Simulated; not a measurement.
## Electronic structure of Ga16As15C (cell charge −1, with a compensating background) (cell with a defect) in real space

Input file:

```
crystal:
  lattice:
    - [5.6579528202, 5.6579528202, -5.6579528202]
    - [-5.6579528202, -5.6579528202, -5.6579528202]
    - [-5.6579528202, 5.6579528202, 5.6579528202]
  atoms:
    - { symbol: Ga, position: [0.2506635511, -0.0013216092, 0.7883895695] }
    - { symbol: Ga, position: [0.506020568, 0.7541822747, 0.7537837835] }
    - { symbol: Ga, position: [0.7481578572, 0.4984556485, 0.7445363945] }
    - { symbol: Ga, position: [0.7524691815, 0.0006423261, 0.2467343295] }
    - { symbol: Ga, position: [0.0415262154, 1.0008653536, 0.0015621962] }
    - { symbol: Ga, position: [0.2497094998, 0.7946034641, 0.0005867453] }
    - { symbol: Ga, position: [0.496743512, 0.5027925156, 0.0002539891] }
    - { symbol: Ga, position: [0.7523993069, 0.2471026015, 0.000255521] }
    - { symbol: Ga, position: [0.0038345506, 0.2563704946, 0.7537979318] }
    - { symbol: Ga, position: [0.4967383281, 0.0006754801, 0.5024034641] }
    - { symbol: Ga, position: [0.7482122963, 0.7449813107, 0.4981344016] }
    - { symbol: Ga, position: [0.0038457541, 0.7542355642, 0.2559890871] }
    - { symbol: Ga, position: [0.2503007854, 0.5028210889, 0.2467119307] }
    - { symbol: Ga, position: [0.4594453483, 0.2140953089, 0.2130894798] }
    - { symbol: Ga, position: [-0.0054231204, 0.4984885262, 0.4981057377] }
    - { symbol: Ga, position: [0.2502965436, 0.2470526654, 0.5023446906] }
    - { symbol: C, position: [0.2533236054, 0.0017262573, 6.00995e-05] }
    - { symbol: As, position: [0.4933944038, 0.7546269844, 0.0002426946] }
    - { symbol: As, position: [0.7503034004, 0.5006455575, 0.0002556436] }
    - { symbol: As, position: [0.7502727776, 0.0006145001, 0.5002558222] }
    - { symbol: As, position: [0.0042769961, 0.0006450174, 0.2432864665] }
    - { symbol: As, position: [0.2502940605, 0.7546401952, 0.2433333288] }
    - { symbol: As, position: [0.4963352902, 0.4898076561, 0.246272664] }
    - { symbol: As, position: [0.7393959428, 0.2466311076, 0.2462641595] }
    - { symbol: As, position: [0.0042585682, 0.2437489701, 0.0002421865] }
    - { symbol: As, position: [0.4934064189, 0.0006347902, 0.7542267513] }
    - { symbol: As, position: [0.7612035216, 0.7575187511, 0.7571441899] }
    - { symbol: As, position: [0.0072447403, 0.7575559219, 0.5111699762] }
    - { symbol: As, position: [0.2502794308, 0.5006120786, 0.5002475598] }
    - { symbol: As, position: [0.4963245553, 0.2466535306, 0.4893298314] }
    - { symbol: As, position: [0.0072819606, 0.5116029855, 0.7572044194] }
    - { symbol: As, position: [0.2502879729, 0.2437324347, 0.7542099348] }
  host:
    lattice:
      - [0.0, 2.8289764101, 2.8289764101]
      - [2.8289764101, 0.0, 2.8289764101]
      - [2.8289764101, 2.8289764101, 0.0]
    atoms:
      - { symbol: Ga, position: [0.0, 0.0, 0.0] }
      - { symbol: As, position: [0.75, 0.75, 0.75] }
total_charge: -1
basis:
  ecutwfc: 420
  xc_grid: 2
kpoints:
  mp_grid: { grid: [3, 3, 3], shift: [0.0, 0.0, 0.0] }
hamiltonian:
  xc: pbesol
scf:
  occupations: { method: gaussian, width: 0.02 }
output:
  forces: true
  stress: false
  eigenvalues: true
  charged_corrections:
    defect_position: [0.25, 0.0, 0.0]
    epsilon: [[16.1952, 0.0, 0.0], [0.0, 16.1952, 0.0], [0.0, 0.0, 16.1952]]
  write_density: true
  write_potential: true
  elf: true
  volumetric_format: npy
relax:
  adjacent_minimum: "off"
  f_tol: 0.025
  max_steps: 45
```

Command:

```sh
dft run input.yaml --threads 4 --pin off --max-ram 8192MiB --backend cpu --events-out ev --progress --plain --runs-dir out
```

The fields are those of the relaxed geometry.

Level of theory: DFT PBEsol, scalar-relativistic, plane waves, PAW.

The density is the valence pseudo-density of a PAW calculation; it isn't the true density close to the nuclei.

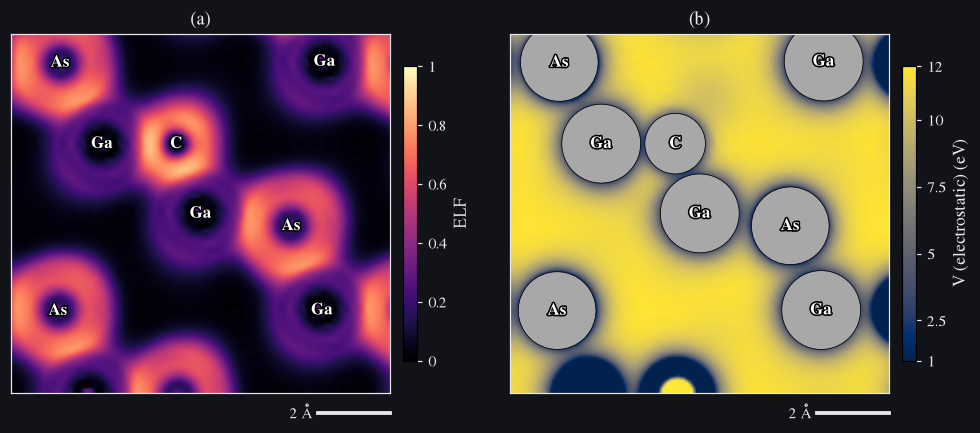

Figure 1. (a) ELF; (b) electrostatic potential (local pseudopotential plus Hartree) felt by an electron on the (100) plane of the calculation cell. Grey discs cover the atomic cores in the potential map.

Read the bonding off the picture.

The section cuts through Ga, C and As sites.
Ga–C (2.05 Å): the ELF peaks at about 0.85 in the valence shell of C, 0.7 Å from its nucleus, and is about 0.60 at the midpoint.
Ga–As (2.48 Å): the ELF peaks at about 0.80 between the atoms: a shared electron pair.
Ga–As (2.53 Å): the ELF peaks at about 0.80 between the atoms (localised, covalent bonding).
Outside the cores the potential energy rises away from the atoms and is highest about 2.4 Å from the nearest atoms; its zero is arbitrary.

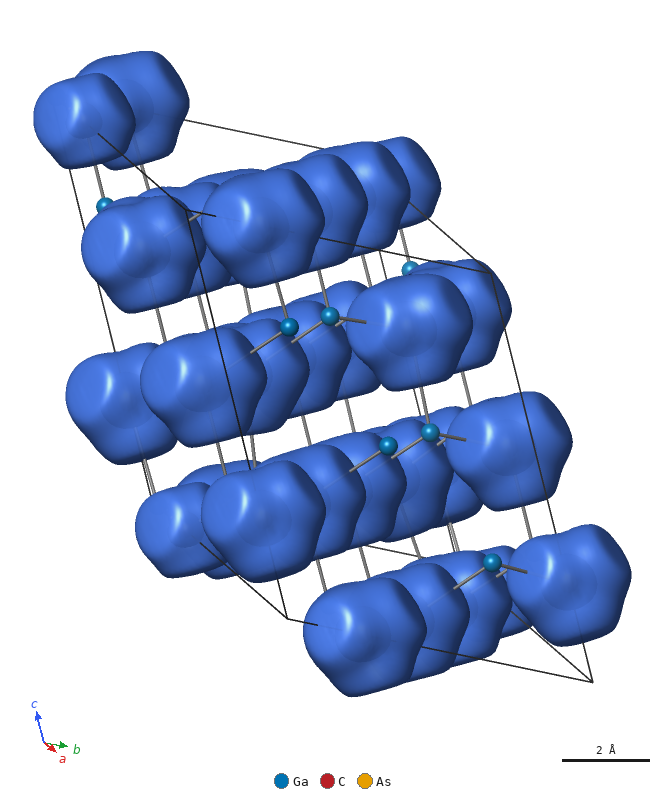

Figure 2. Isosurface of the ELF at 0.55 (blue), seen at an oblique angle. Core shells and regions of very low density are left out. Sticks mark near contacts.

Where are the electrons localised?

The surface consists of 15 regions on As in which the atom's valence shell and bonds are merged and one region on C in which the atom's valence shell and bonds are merged, counted in one cell of 32 atoms. Any copies at cell faces, edges or corners count once. Profiles from the grid: Ga–As (2.45 Å): the ELF peaks at about 0.75 between the atoms: localised, covalent bonding.

Time and hardware: the PBEsol relaxation behind this (32 atoms in its input) took 3.5 min on 4 threads of Intel Xeon 6975P-C (Granite Rapids), with a peak memory of 4.7 GiB. The machine was shared, so the time is rough. The program was a development build.
